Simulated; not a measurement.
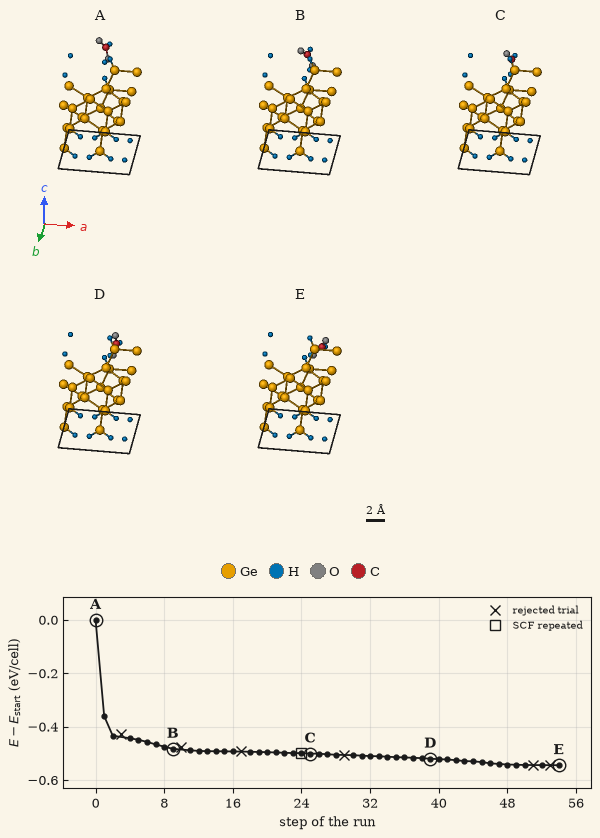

Frames of a constrained relaxation of a slab of composition Ge24H14CO2 (cut from the Fd-3m phase), marked on the history of the run. The picture is a ball-and-stick view of the cell of the calculation, outlined in the plane, without the vacuum (origin shifted), seen from a free direction.

Case: 1 HCOOH a cell, inverted, over a top H site. The slab is the (1 0 0) face of Ge with HCOOH on it. 12 atoms are held fixed.

Theory: DFT PBE+D3(BJ), scalar-relativistic, plane waves, PAW.

Input
```yaml
crystal:
  lattice:
    - [8.0601468066, 0.0, 0.0]
    - [0.0, 8.0601468066, 0.0]
    - [0.0, 0.0, 30.3690764922]
  atoms:
    - { symbol: Ge, position: [0.5, 0.25, 0.2925128762] }
    - { symbol: Ge, position: [0.5, 0.75, 0.2925128762] }
    - { symbol: Ge, position: [0.0, 0.25, 0.2925128762] }
    - { symbol: Ge, position: [0.0, 0.75, 0.2925128762] }
    - { symbol: Ge, position: [0.5, 0.5, 0.3394305398] }
    - { symbol: Ge, position: [0.5, 0.0, 0.3394305398] }
    - { symbol: Ge, position: [0.0, 0.5, 0.3394305398] }
    - { symbol: Ge, position: [0.0, 0.0, 0.3394305398] }
    - { symbol: Ge, position: [0.75, 0.5, 0.3863482035] }
    - { symbol: Ge, position: [0.75, 0.0, 0.3863482035] }
    - { symbol: Ge, position: [0.25, 0.5, 0.3863482035] }
    - { symbol: Ge, position: [0.25, 0.0, 0.3863482035] }
    - { symbol: Ge, position: [0.75, 0.75, 0.4307162973] }
    - { symbol: Ge, position: [0.75, 0.25, 0.4307162973] }
    - { symbol: Ge, position: [0.25, 0.75, 0.4354552363] }
    - { symbol: Ge, position: [0.25, 0.25, 0.4354552363] }
    - { symbol: Ge, position: [-0.0103276275, 0.75, 0.4806943498] }
    - { symbol: Ge, position: [-0.0103276275, 0.25, 0.4806943498] }
    - { symbol: Ge, position: [0.5103276275, 0.75, 0.4806943498] }
    - { symbol: Ge, position: [0.5103276275, 0.25, 0.4806943498] }
    - { symbol: Ge, position: [0.907126978, 0.0, 0.5220403962] }
    - { symbol: Ge, position: [0.907126978, 0.5, 0.5220403962] }
    - { symbol: Ge, position: [0.592873022, 0.0, 0.5220403962] }
    - { symbol: Ge, position: [0.592873022, 0.5, 0.5220403962] }
    - { symbol: H, position: [0.3503496149, 0.25, 0.2611171759] }
    - { symbol: H, position: [0.3503496149, 0.75, 0.2611171759] }
    - { symbol: H, position: [0.8474963095, 0.25, 0.262161952] }
    - { symbol: H, position: [0.8474963095, 0.75, 0.262161952] }
    - { symbol: H, position: [0.6525036905, 0.25, 0.262161952] }
    - { symbol: H, position: [0.6525036905, 0.75, 0.262161952] }
    - { symbol: H, position: [0.1496503851, 0.25, 0.2611171759] }
    - { symbol: H, position: [0.1496503851, 0.75, 0.2611171759] }
    - { symbol: H, position: [0.9713773881, 0.0, 0.5703130147] }
    - { symbol: H, position: [0.9713773881, 0.5, 0.5703130147] }
    - { symbol: H, position: [0.5286226119, 0.0, 0.5703130147] }
    - { symbol: H, position: [0.5286226119, 0.5, 0.5703130147] }
    - { symbol: O, position: [0.5874412298, 0.5569219435, 0.6670857961] }
    - { symbol: C, position: [0.5480300416, 0.5187902036, 0.7104884988] }
    - { symbol: O, position: [0.4381617183, 0.412466135, 0.7189576401] }
    - { symbol: H, position: [0.5286226119, 0.5, 0.6417672784] }
    - { symbol: H, position: [0.6120990776, 0.5807770237, 0.7370978032] }
basis:
  ecutwfc: 420
kpoints:
  mp_grid: { grid: [3, 3, 1] }
hamiltonian:
  xc: pbe
  dispersion: d3bj
scf:
  occupations: { method: gaussian, width: 0.1 }
output:
  forces: true
  eigenvalues: true
  write_density: true
  write_potential: true
  elf: true
  volumetric_format: npy
relax:
  adjacent_minimum: "off"
  f_tol: 0.04
  max_steps: 100
  constraints: [{ sites: [0, 1, 2, 3, 4, 5, 6, 7, 8, 9, 10, 11] }]
efield:
  axis: 3
  dipole_correction: true
  ramp_width: 0.04
```

Run as
```bash
dft run input.yaml --threads 8 --pin off --max-ram 20480MiB --backend cpu --events-out ev --progress --plain --runs-dir out
```

### Describe the path.

Over 47 accepted moves (54 points after the start) the energy falls by 0.544 eV per cell of the calculation. The largest force component goes from 3.8 to 0.013 eV/Å. The line search rejected the trial steps at points 3, 10, 17, 29, 51, 53 of the run, counted from 0. 1 step only repeated the SCF at the same geometry. The forces were under the threshold at step 12, but the run went on from there. O39 moves most: 3.78 Å at 59° to the normal (−c side). Largest moves by element: O 3.78 Å, H 3.19 Å, C 2.94 Å, Ge 0.03 Å. The cell stays as it was. Near-neighbour distances that change, for instance: C38–O39 1.259 → 1.208 Å, O37–C38 1.390 → 1.351 Å, O37–H40 1.013 → 0.987 Å, C38–H41 1.081 → 1.107 Å. Among the angles between lasting bonds that change: C38–O37–H40 120.8° → 107.4°, O37–C38–H41 119.8° → 109.5°, O39–C38–H41 119.9° → 125.1°. Cost: 45 min on 8 threads of Arm Neoverse V2 (shared host), peak memory 8.6 GiB. From step 0 to 9: O39 moves most (1.28 Å), energy −0.482 eV per cell of the calculation. From step 9 to 25: H41 moves most (0.95 Å), energy −18.0 meV per cell of the calculation. From step 25 to 39: H41 moves most (1.16 Å), energy −19.0 meV per cell of the calculation. From step 39 to 54: O39 moves most (1.30 Å), energy −24.5 meV per cell of the calculation.

Limits of the set-up: the periodic images lie only 8.1 Å apart, so the values are limited by the cell's size.
